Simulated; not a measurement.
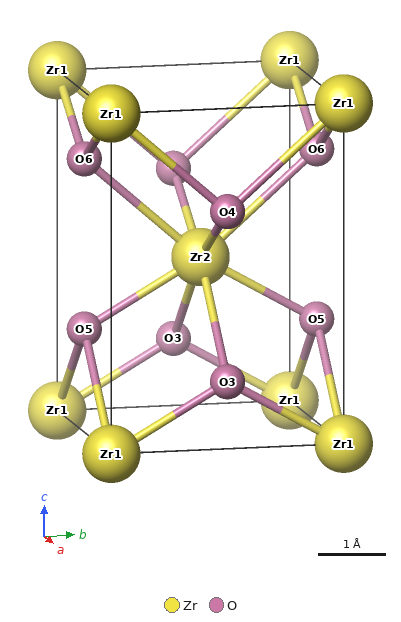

*The structure (ball-and-stick view of the cell of the calculation, seen slightly off an axis; atoms are numbered from 1 in the order of the input).*

# Run report: ZrO2, Wannier-function calculation

The run: Wannier-function calculation of ZrO2 (P4₂/nmc, 6 atoms in the cell). Method and program: DFT, PBE, plane waves, PAW, no spin polarisation.

The structure derives from an entry of the Crystallography Open Database. The geometry comes from this level: r2SCAN. Figures and captions count atoms from 1; the log counts them from 0 in places.

### The program's output
```
scf.n_extra_bands = 22 over 24 filled bands (N_el = 48.0): the run solves 46 bands
Engine: dft, aarch64-unknown-linux-gnu
Pseudopotentials: kind: paw
Pseudopotential: Zr, paw, valence charge 12, recommended cutoff 420 eV (normal), Zr.paw
Pseudopotential: O, paw, valence charge 6, recommended cutoff 420 eV (normal), O.paw
Functional definition: PBE
  parameter kappa = 0.804
  parameter beta = 0.06672455060314922
  exchange = pbe_x(kappa = kappa, mu = beta*pi^2/3)
  correlation = pbe_c(beta = beta)
Crystal: 6 atoms, lattice volume = 67.783 Å³
Basis set: ecut = 420 eV, 1297 PW (Γ)
Bands: 46, of which v1, the nominal top of the filled ones, is band 24 counted from 1 (23 counted from 0)
Symmetry: 16 space group operations
Space group: P42/nmc (ITA 137), of the structure as read, at distance tolerance 4.1e-5 Å
k-points: 30 of 144
Non-local potential: Zr, projectors of the file, l = 0: 3, l = 1: 2, l = 2: 2, l = 3: 2
Non-local potential: O, projectors of the file, l = 0: 2, l = 1: 2, l = 2: 1
PAW form: soft (Blöchl's): semilocal exchange-correlation on the pseudo side does not see the compensation charge
PAW one-centre angular grid: Zr, 590 points (default); XC on 64 Gauss nodes
PAW one-centre angular grid: O, 110 points (default); XC on 64 Gauss nodes
Initial density: superposition of atomic densities (neutral atoms: chi_scale 0, normalization atom), corrected by the library's trained network
Initial wavefunctions: pseudopotential atomic-orbital guess
Functional: x = pbe(κ = 0.804, μ = 0.2195149727645171), c = pbe(β = 0.06672455060314922)
SCF iter   1: F=—  HF=-10647.830458 eV  |F-HF|=—  |Δ(HF+E_count)|=         —  Δρ=3.23e-3  dr2=1.59e-3  ethr=1.77e-3  ⟨swp⟩=4.0  Hψ=4741  notcnv=0  defer=528
preconditioner: auto → Resta (q_TF=auto, 2.576 Å⁻¹)  ε∞=2.6  [insulator: Δε(μ)=4.083 eV  Ē_g=23.296 eV  n_scr=20 (ndim 8)  ℏωp=29.9 eV  f_vac=0.019  ε∞_Penn≈2.6]
SCF iter   2: F=—  HF=-10647.830042 eV  |F-HF|=—  |Δ(HF+E_count)|=   4.15e-4  Δρ=1.62e-3  dr2=4.09e-4  ethr=3.31e-6  ⟨swp⟩=2.0  Hψ=2398  notcnv=0  defer=600
SCF iter   3: F=—  HF=-10647.830307 eV  |F-HF|=—  |Δ(HF+E_count)|=   2.65e-4  Δρ=3.80e-4  dr2=6.89e-5  ethr=8.51e-7  ⟨swp⟩=2.1  Hψ=1448  notcnv=0  defer=600
SCF iter   4: F=—  HF=-10647.830297 eV  |F-HF|=—  |Δ(HF+E_count)|=   1.05e-5  Δρ=8.67e-5  dr2=2.54e-6  ethr=1.44e-7  ⟨swp⟩=2.0  Hψ=1318  notcnv=0  defer=504
SCF iter   5: F=—  HF=-10647.830299 eV  |F-HF|=—  |Δ(HF+E_count)|=   2.30e-6  Δρ=2.08e-5  dr2=1.46e-7  ethr=5.29e-9  ⟨swp⟩=2.7  Hψ=1553  notcnv=0  defer=504
SCF iter   6: F=-10647.830299 eV  HF=-10647.830299 eV  |F-HF|=1.03e-8  |Δ(HF+E_count)|=   1.62e-7  Δρ=5.12e-6  dr2=1.10e-8  ethr=2.08e-10  ⟨swp⟩=9.1  Hψ=7092  notcnv=0
SCF 1 converged in 6 iterations: F = -10647.830299 eV  dr2 = 1.10e-8
  greatest PAW one-centre occupation: 0.995 electrons in one spin orbital (limit 2), on the Zr atom at site 1 (counted from 0), in its partial waves of l = 0
NSCF: frozen V_eff on 93 k-points
NSCF: frozen V_eff on 34 k-points
the Wannier pass solved 34 of the 144 points of its mesh, and has the states at the others by symmetry: states obtained by the crystal's operations at points that were solved too leave a residual of 4.85e-13 eV (read by the count's bands and the next), within 6.67e-6 eV
NSCF: frozen V_eff on 34 k-points
the Wannier pass solved 34 of the 144 points of its mesh, and has the states at the others by symmetry: states obtained by the crystal's operations at points that were solved too leave a residual of 5.43e-13 eV (read by the count's bands and the next), within 6.67e-6 eV
SCF converged after 6 iterations
Free energy (F): -10647.830299 eV
Harris-Foulkes:  -10647.830299 eV  (|F-HF|=1.03e-8)
Internal energy: -10647.830299 eV  (E = F + TS)
E sigma→0 (E₀):  -10647.830299 eV
Fermi energy:    11.065108 eV
--- Per-component energies (eV) ---
  E_band       = -146.173500
  E_kinetic    = 1375.452601
  E_local      = -2353.479969  (includes V_loc(G=0)·N_el)
  E_nonlocal   = 343.036648
  E_hartree    = 777.234575
  E_xc         = -623.790068
  E_vxc        = -765.460894  (∫ρ·V_xc dr)
  E_paw        = -6537.933755  (= ΣΔE_a)
  E_vpaw       = -300.201363  (= ΣTr[D̂ρ^β])
  E_aug_tail   = 0.010113  (compensation charges beyond the density's cutoff)
  E_ewald      = -3628.360444
  E_smearing   = -0.000000  (= −TS)
  E_closure    = -0.000000  (closes the sum)
  Σ components = -10647.830299   (vs F -10647.830299, Δ=0.00e0)
--- Band table (eV; the first three rows and the last of 30) ---
  k-point 0: bands = ["-36.3249", "-36.2735", "-14.8727", "-14.3451", "-14.3451", "-14.2391", "-14.2006", "-14.2006", "-6.4329", "-5.2248", "-4.6098", "-4.3152", "6.2480", "6.4859", "6.6604", "6.6604", "8.7030", "8.7030", "9.7748", "9.7748", "10.3458", "10.9387", "10.9810", "10.9810", "15.1434", "15.6699", "16.3302", "16.4310", "17.7014", "17.9695", "19.0891", "19.0891", "20.6862", "20.6862", "21.0960", "24.6580", "24.7490", "25.8415", "26.5771", "26.5771", "27.6481", "28.3651", "28.3651", "28.9061", "32.5655", "32.9559"]
  k-point 1: bands = ["-36.3174", "-36.2811", "-14.7899", "-14.3436", "-14.3242", "-14.3242", "-14.2219", "-14.2219", "-6.1817", "-5.1030", "-4.9086", "-4.4539", "6.7166", "6.8326", "6.8326", "7.0385", "8.1246", "8.1246", "9.5315", "10.0888", "10.2316", "10.2316", "11.0209", "11.0209", "15.2932", "15.9010", "16.1270", "16.4363", "18.3658", "18.7780", "19.1848", "19.1848", "20.3261", "20.3261", "20.7734", "21.9793", "25.6714", "26.9315", "26.9398", "26.9398", "28.1798", "28.1866", "28.1866", "29.6009", "32.2457", "33.9263"]
  k-point 2: bands = ["-36.2993", "-36.2993", "-14.5774", "-14.5774", "-14.2774", "-14.2774", "-14.2691", "-14.2691", "-5.5644", "-5.5644", "-4.7906", "-4.7906", "7.2451", "7.2451", "7.4592", "7.4592", "7.9765", "7.9765", "8.4388", "8.4388", "10.5362", "10.5362", "11.0617", "11.0617", "15.6841", "15.6841", "16.3189", "16.3189", "19.4539", "19.4539", "19.6611", "19.6611", "19.8029", "19.8029", "20.1742", "20.1742", "26.0964", "26.0964", "27.6473", "27.6473", "27.6525", "27.6525", "30.9634", "30.9634", "31.4632", "31.4632"]
  k-point 29: bands = ["-36.2659", "-36.2659", "-14.7068", "-14.7068", "-14.7068", "-14.7068", "-14.3675", "-14.3675", "-4.6843", "-4.6843", "-4.6843", "-4.6843", "6.8865", "6.8865", "7.2464", "7.2464", "9.3048", "9.3048", "9.3048", "9.3048", "9.6245", "9.6245", "11.0038", "11.0038", "16.2535", "16.2535", "16.7789", "16.7789", "17.5213", "17.5213", "17.5213", "17.5213", "19.3013", "19.3013", "24.1293", "24.1293", "27.0477", "27.0477", "27.2942", "27.2942", "27.2942", "27.2942", "31.5402", "31.5402", "31.5402", "31.5402"]
Wannier search: line search 1 of at most 1000: gauge-dependent spread (as the search counts it) 0.3182601 Å², largest recent change 6.7e-1 Å² and fall left 9.5e-5 Å² against conv_tol 1.0e-8 Å², 0 stops escaped
```

### File v_z.tsv
```
# z_ang	v_es[eV]	v_tot[eV]
# format = dft-planar-average/11
# xc	pbe
# density_cutoff_ev	1680
# datasets	Zr=:simpson_from_first_knot:soft	O=:simpson_from_first_knot:soft
# lattice	3.601026638	0.000000000	0.000000000
# lattice	0.000000000	3.601026638	0.000000000
# lattice	0.000000000	0.000000000	5.227183601
# sites	6
# site	40	0.000000000	0.000000000	0.000000000
# site	40	1.800513319	1.800513319	2.613591801
# site	8	0.000000000	1.800513319	1.029590392
# site	8	0.000000000	1.800513319	3.643182193
# site	8	1.800513319	0.000000000	1.584001408
# site	8	1.800513319	0.000000000	4.197593209
0.000000	1.224582e0	-9.622552e0
0.145200	1.664883e0	-9.258036e0
0.290399	2.902923e0	-8.185710e0
0.435599	4.204971e0	-7.013847e0
0.580798	5.377995e0	-6.012712e0
0.725998	6.526792e0	-5.062141e0
0.871197	7.259935e0	-4.516442e0
1.016397	7.184721e0	-4.843276e0
1.161596	6.849282e0	-5.391269e0
1.306796	6.765240e0	-5.557094e0
1.451995	6.849282e0	-5.391269e0
1.597195	7.184721e0	-4.843276e0
1.742395	7.259935e0	-4.516442e0
1.887594	6.526792e0	-5.062141e0
2.032794	5.377995e0	-6.012712e0
2.177993	4.204971e0	-7.013847e0
2.323193	2.902923e0	-8.185710e0
2.468392	1.664883e0	-9.258036e0
2.613592	1.224582e0	-9.622552e0
2.758791	1.664883e0	-9.258036e0
2.903991	2.902923e0	-8.185710e0
3.049190	4.204971e0	-7.013847e0
3.194390	5.377995e0	-6.012712e0
3.339590	6.526792e0	-5.062141e0
3.484789	7.259935e0	-4.516442e0
3.629989	7.184721e0	-4.843276e0
3.775188	6.849282e0	-5.391269e0
3.920388	6.765240e0	-5.557094e0
4.065587	6.849282e0	-5.391269e0
4.210787	7.184721e0	-4.843276e0
4.355986	7.259935e0	-4.516442e0
4.501186	6.526792e0	-5.062141e0
4.646385	5.377995e0	-6.012712e0
4.791585	4.204971e0	-7.013847e0
4.936785	2.902923e0	-8.185710e0
5.081984	1.664883e0	-9.258036e0
```

### File wannier.spreads.toml
```
omega_i_ang2 = 20.605359570255473
omega_d_ang2 = 0.022670713027128066
omega_od_ang2 = 0.287570773161028
omega_total_ang2 = 20.91560105644363
least_projectability = 0.46200574550409246
b_vectors_match_mmn = true
n_iter = 30
converged = true
rejected_fitted_steps = 0
dis_converged = true
dis_n_iter = 302
dis_n_moved = 0
dis_level_miss = 0.0027953290795107374

[[wannier]]
r = [1.8005132932350827, -0.000000002798683840360305, 4.185735665242409]
spread = 0.6973017622602171

[[wannier]]
r = [1.8005132991725226, -0.000000031385103995970015, 1.5721438625263158]
spread = 0.6973017756146582

[[wannier]]
r = [0.00000010772703340233406, 1.800513295081054, 3.65504224187027]
spread = 0.697313133580181

[[wannier]]
r = [-0.00000002750069433068805, 1.8005132719554942, 1.0414504420431923]
spread = 0.6973131434677136

[[wannier]]
r = [1.8005133578850778, 0.0000000067982060808478665, 4.209627530980691]
spread = 0.6985297965623332

[[wannier]]
r = [1.8005133154415678, 0.00000002108553375053331, 1.596035734354363]
spread = 0.6985298200769758

[[wannier]]
r = [-0.0000001090546795070718, 1.800513332688265, 3.6312087533579227]
spread = 0.6986161303026392

[[wannier]]
r = [0.000000059256629248652044, 1.800513371741646, 1.0176169476213321]
spread = 0.6986161433558271

[[wannier]]
r = [1.8005133187602247, 0.000000005553124648662506, 4.19288566899167]
spread = 0.7026395326502275

[[wannier]]
r = [1.80051334108051, 0.0000000011008631376202287, 1.5792938681747437]
spread = 0.7026395331674173

[[wannier]]
r = [0.000000028970278299394046, 1.800513318694338, 1.0343044148586515]
spread = 0.7026622438048014

[[wannier]]
r = [0.0000000002752164231823018, 1.8005133400835747, 3.647896217224946]
spread = 0.702662257451621

[[wannier]]
r = [0.000023328434590008065, 0.06144553178609983, -0.02708092276317294]
spread = 1.1176383103172032

[[wannier]]
r = [1.7390677788436006, 1.8005146836574992, 2.586509060970528]
spread = 1.1176385743263317

[[wannier]]
r = [1.8619588702477103, 1.800518903565348, 2.586507981138135]
spread = 1.1176407209870547

[[wannier]]
r = [0.00002129840780427965, -0.06144556919911918, -0.02708507921274232]
spread = 1.11764260689022

[[wannier]]
r = [1.8005132793840468, 1.8005055764609104, 2.670911640834536]
spread = 1.1327061558190756

[[wannier]]
r = [-0.00004863587452271937, -0.00000000561747801937583, 0.05731983049712964]
spread = 1.132706169570899

[[wannier]]
r = [0.000000032140873619684724, 0.000000011405912862295167, 0.0000009756835239757378]
spread = 1.4011922503561653

[[wannier]]
r = [1.8005133626645913, 1.8005133667712594, 2.613592776337652]
spread = 1.4011922531968146

[[wannier]]
r = [0.0000034875580433705606, -0.0000000018253332270492626, -0.0029555337805740618]
spread = 1.4915585564740406

[[wannier]]
r = [1.8005133209347863, 1.8005139924312235, 2.610636827665542]
spread = 1.4915601862114158

[[curvature_check]]
after_line_search = 8
omega_tilde_before_ang2 = 0.3177852685815454
krylov_steps = 44
lowest_ritz_value_ang2 = -0.014791420040003993
residual_ang2 = 3.834988330760082e-11
settled = true
first_negative_step = 3
curvature_along_ang2 = -0.014791383299744726
angle_rad = 0.779591281138605
omega_tilde_after_ang2 = 0.3113520442663194
outcome = "escaped"

[[curvature_check]]
after_line_search = 30
omega_tilde_before_ang2 = 0.3102414861881561
krylov_steps = 33
lowest_ritz_value_ang2 = 0.0010801498719409848
residual_ang2 = 8.330426196410497e-12
settled = true
outcome = "no-negative-curvature"
```

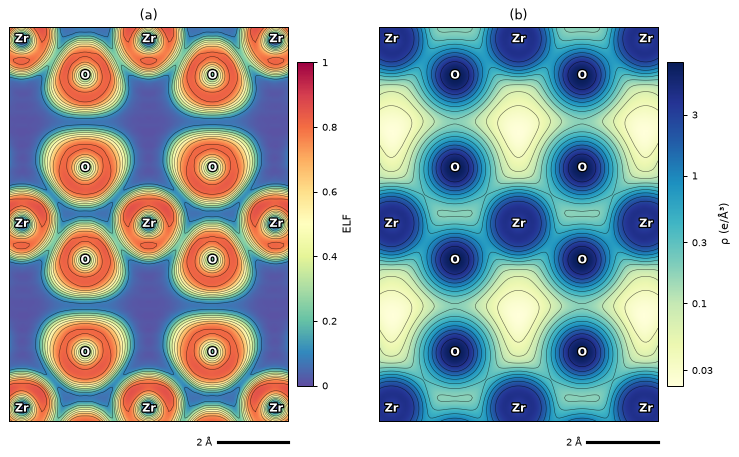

*(a) electron localisation function; (b) valence charge density (pseudo) on the (100) plane of the conventional cell.*

The plane passes through Zr and O nuclei. Zr–O (2.07 Å): ρ at the midpoint is about 0.72 e/Å³; the ELF peaks at about 0.85 in the valence shell of O, 0.6 Å from its nucleus, and drops to about 0.25 between the two atoms. Away from the nuclei the density in this plane falls to 0.02 e/Å³ at its lowest. The strong features right at Zr lie inside the PAW spheres (semicore, d or f shells) and say nothing about bonding. In a PAW calculation such maps are meaningful between the atoms, not at the nuclei.

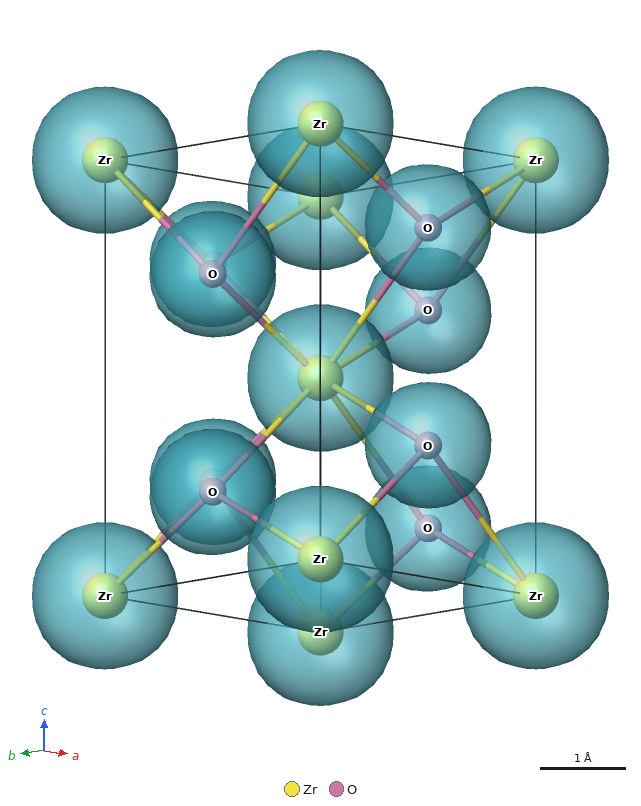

*Isosurface of the valence charge density (pseudo) at 1 e/Å³ (cyan), seen at an oblique angle. Sticks mark near contacts. The outline is the cell set on symmetry axes.*

At this value the density breaks into separate islands; it holds about 65 % of the electrons treated as valence (semicore included). It is pinched off along the Zr–O (2.07 Å) and Zr–O (2.40 Å) contacts. On the grid the lowest density along these lines, outside the cores, is 0.71 e/Å³ (Zr–O, 2.07 Å) and 0.32 e/Å³ (Zr–O, 2.40 Å).

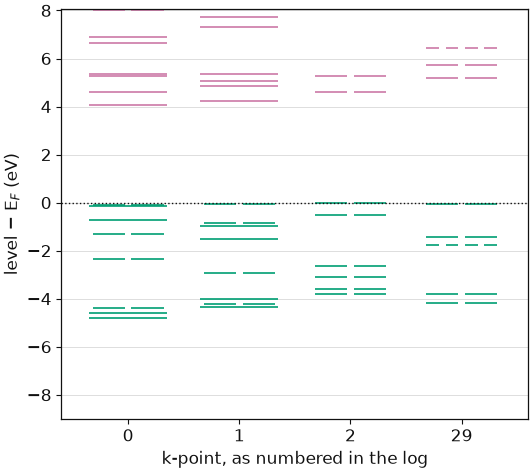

*Kohn–Sham levels near the Fermi level (dotted) at the few k-points that the log prints; levels within 0.02 eV of each other stand side by side.*

Among these points the highest filled and lowest empty levels are 4.08 eV apart, which is the gap on the mesh.

This output came from the following input.

### The input
```yaml
crystal:
  lattice:
    - [3.6010266379, 0.0, 0.0]
    - [0.0, 3.6010266379, 0.0]
    - [0.0, 0.0, 5.227183601]
  atoms:
    - { symbol: Zr, position: [0.0, 0.0, 0.0] }
    - { symbol: Zr, position: [0.5, 0.5, 0.5] }
    - { symbol: O, position: [0.0, 0.5, 0.1969684769] }
    - { symbol: O, position: [0.0, 0.5, 0.6969684769] }
    - { symbol: O, position: [0.5, 0.0, 0.3030315231] }
    - { symbol: O, position: [0.5, 0.0, 0.8030315231] }
kpoints:
  mp_grid: { grid: [6, 6, 4] }
  band_path:
    path:
      - [[0.0, 0.0, 0.0], [-6.004280933206e-52, 0.5, 8.57790059113e-36], [0.5, 0.5, 1.326151207013e-34], [0.0, 0.0, 0.0], [-2.99582021327e-51, -1.756941682009e-52, 0.5], [3.810319232054e-51, 0.5, 0.5], [0.5, 0.5, 0.5], [-2.99582021327e-51, -1.756941682009e-52, 0.5]]
      - [[-6.004280933206e-52, 0.5, 8.57790059113e-36], [3.810319232054e-51, 0.5, 0.5]]
      - [[0.5, 0.5, 1.326151207013e-34], [0.5, 0.5, 0.5]]
    npoints: 10
hamiltonian:
  xc: pbe
scf:
  occupations: { method: fixed }
  n_extra_bands: 22
output:
  forces: false
  stress: false
  eigenvalues: true
  wannier:
    kmesh: [6, 6, 4]
    projections: [{ species: Zr, l: d, shell: 4 }, { species: O, l: p, shell: 2 }]
    minimise: true
    write_hr: true
    conv_tol: 1.0e-08
    max_iter: 1000
    disentanglement: { window: [2.12, 33.53], frozen_window: [8.53, 16.39] }
  write_density: true
  write_potential: true
  elf: true
  volumetric_format: npy
```

### File wannier.win
```
! dft wannier90 interface
! projections by site (counted from 0) and shell: 0 4D, 1 4D, 2 2P, 3 2P, 4 2P, 5 2P
! states of the run's bands (counted from 1): 1-50
num_bands = 50
num_wann  = 22
num_iter  = 2000
conv_tol = 1e-8
conv_window = 5
dis_win_min = 2.12
dis_win_max = 33.53
dis_froz_min = 8.53
dis_froz_max = 16.39
dis_num_iter = 10000
guiding_centres = true
write_hr = true

begin unit_cell_cart
Ang
             3.6010266379                      0.0                      0.0
                      0.0             3.6010266379                      0.0
                      0.0                      0.0              5.227183601
end unit_cell_cart

begin atoms_frac
Zr                       0.0                      0.0                      0.0
Zr                       0.5                      0.5                      0.5
O                        0.0                      0.5             0.1969684769
O                        0.0                      0.5             0.6969684769
O                        0.5                      0.0             0.3030315231
O                        0.5                      0.0             0.8030315231
end atoms_frac

mp_grid = 6 6 4
```

Launch command:
```bash
dft run input.yaml --threads 4 --pin off --max-ram 5529MiB --backend cpu --events-out ev --progress --plain --runs-dir out
```

### Summary

| quantity | value |
| --- | --- |
| outcome | converged |
| space group (tolerance 0.01 Å) | P4₂/nmc (137) |
| electrons treated | 48 |
| free energy | −10647.8303 eV |
| total spread of the Wannier functions | 20.916 Å² |
| Fermi energy | 11.065 eV |
| gap on the k-point mesh | 4.08 eV |
| hardware | 4 threads of Arm Neoverse V1, 24 GiB of memory available, shared host |
| wall time | 14 s (CPU time 50 s) |
| peak memory | 0.56 GiB |

### Remarks

Settings chosen away from the usual ones: windows.
